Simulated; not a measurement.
# Calculations on Mo

Part 1: Relaxation

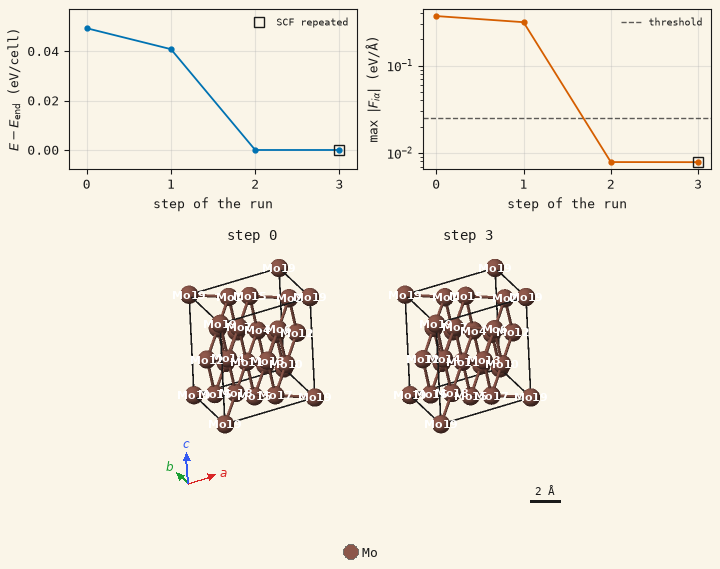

First and last geometry of a relaxation of a defect cell of composition Mo, with the history of the run. The picture is a ball-and-stick view of the cell of the calculation, seen slightly off an axis.

Case: Mo vacancy (site a), charge +0, atoms relaxed at the host's cell.

All numbers below come from an electronic-structure code, DFT PBE, scalar-relativistic, plane waves, PAW. (plane-wave cutoff 420 eV; k-point mesh 4 × 4 × 4; occupations gaussian; smearing width 0.1 eV; no spin polarisation; atoms relaxed in a fixed cell; force threshold 0.025 eV/Å; at most 45 steps)

Did the run converge, and what did it change?

Answer. It converged. The largest moves, 0.028 Å, are those of Mo atoms. The lattice vectors keep their values. Among the contacts that change: Mo–Mo 2.737 → 2.768 Å, Mo–Mo 2.737 → 2.710 Å, Mo–Mo 2.737 → 2.731 Å. The energy falls by 49.3 meV per cell of the calculation in 2 accepted moves (3 points after the start). The largest force component goes from 0.37 to 0.0079 eV/Å. 1 step only repeated the SCF at the same geometry.

| step | E − E(0), meV/atom | largest force component, eV/Å | note |
| --- | --- | --- | --- |
| 0 | 0.00 | 0.3698 |  |
| 1 | -0.45 | 0.3145 |  |
| 2 | -2.59 | 0.0079 |  |
| 3 | -2.59 | 0.0079 | same geometry, SCF repeated |

Limits of the set-up: the periodic images lie only 6.9 Å apart, so the values are limited by the cell's size.

Part 2: Relaxation

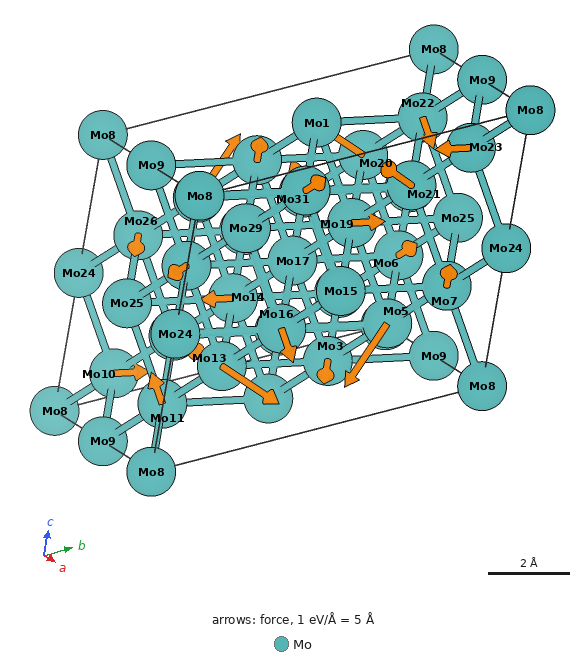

Starting geometry of a defect cell of composition Mo with the computed forces as orange arrows. The picture is a ball-and-stick view of the cell of the calculation, seen slightly off an axis.

Case: Mo vacancy (site a), charge +0, atoms relaxed at the host's cell.

The calculation used DFT PBE, scalar-relativistic, plane waves, PAW. Settings: plane-wave cutoff 420 eV; k-point mesh 4 × 4 × 4; occupations gaussian; smearing width 0.1 eV; no spin polarisation; atoms relaxed in a fixed cell; force threshold 0.025 eV/Å; at most 45 steps.

Is this structure relaxed? If not, where do the atoms go?

Answer. It isn't relaxed: the largest force vector, on Mo atoms, is 0.39 eV/Å. The atoms end up moving mostly along the starting forces (cosine between the two patterns 0.99). After 1 accepted move (2 points after the start) the energy has fallen by 52.5 meV per cell of the calculation. The largest force component goes from 0.39 to 0.011 eV/Å. The line search rejected the trial step at point 1 of the run, counted from 0. The largest moves, 0.031 Å, are those of Mo atoms. The lattice vectors keep their values. Near-neighbour distances that change, for instance: Mo–Mo 2.737 → 2.715 Å, Mo–Mo 2.737 → 2.749 Å. Cost: 2.3 min on 4 threads of Arm Neoverse N1, on a shared host, peak memory 2.8 GiB.

Part 3: Defect

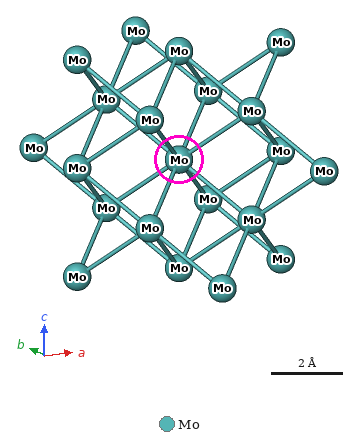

Perfect Mo. The picture is a ball-and-stick view of the atoms within 4.6 Å of one point, in a slice 5.0 Å thick across the line of sight, seen slightly off an axis.

Level of theory: DFT PBE, scalar-relativistic, plane waves, PAW. (plane-wave cutoff 420 eV; k-point mesh 4 × 4 × 4; occupations gaussian; smearing width 0.1 eV; no spin polarisation) The cell is small and the k-mesh coarse, so the numbers are rough. The axes drawn are those of the host's conventional cell.

A molybdenum atom is taken out (a vacancy) at the ringed place, in charge state 0. The supercell has 20 sites, and the atoms are relaxed at the host's cell.

How do the neighbours respond?

Around the empty Mo site the host had 14 Mo at 2.74 to 3.16 Å; after relaxation the nearest atoms are 14 Mo at 2.72 to 3.13 Å. Of the host's atoms, a molybdenum atom moves furthest from its site, by 0.03 Å. Relaxing the atoms from the host's sites lowers the energy by 0.05 eV. At a tolerance of 0.02 Å the relaxed supercell has space group R-3m.

The relaxed defect, seen from the same direction:

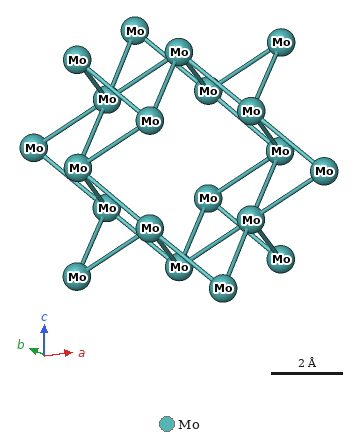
